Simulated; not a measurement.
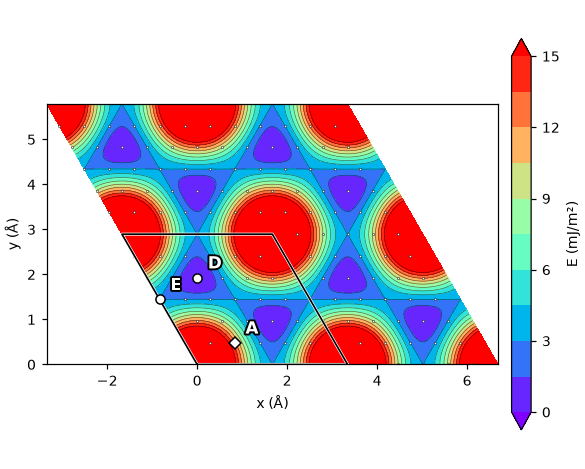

A bilayer of two TaS₂ sheets (1T type), the upper one turned by 180 degrees about the normal (6 atoms in the cell). The upper layer of a bilayer is slid over the lower one; relaxed at each slide: nothing; the origin of the map has S4 above S3; the distance between the facing planes is held at 3.54 Å. Places are given modulo a cell vector. The map is drawn in real space over the plane of the slide. The scan uses a 6 × 6 grid; 7 points were computed and 29 follow by symmetry. All energies are given in mJ/m² relative to the lowest grid point. At a held distance the lowest stacking need not be the one that binds best once the distance relaxes. Level of theory: DFT PBE+D3(BJ), scalar-relativistic, plane waves, PAW. Settings: cutoff 420 eV, k-mesh 12×12×1, gaussian smearing 0.1 eV, no spin polarisation.

The picture shows filled contours, dots at the grid points, the outline of one cell of the 2 × 2 shown, one colour for all values above the top of the scale, lettered points. Between grid points the surface is interpolated.

Q: Is E the lowest point of the computed grid?

A: No. E lies 3.0 mJ/m² above the lowest grid point, which is at (2/6, 4/6) of the cell vectors.

Q: What kind of point is each of A, D, E: minimum, saddle, maximum or slope?

A: A: on a slope; D: minimum; E: saddle point. (In these two coordinates alone; a stationary point may lie a little off the grid point.)

A run of the calculation behind this (6 atoms in its input) needed 2.4 min (wall time) on one thread of Intel Xeon Platinum 8375C (Ice Lake). Command: `dft run input.yaml --threads 1 --pin off --max-ram 3072MiB --backend cpu --events-out ev --progress --plain --runs-dir out`. The host was shared, so the time is rough. The program was a development build.
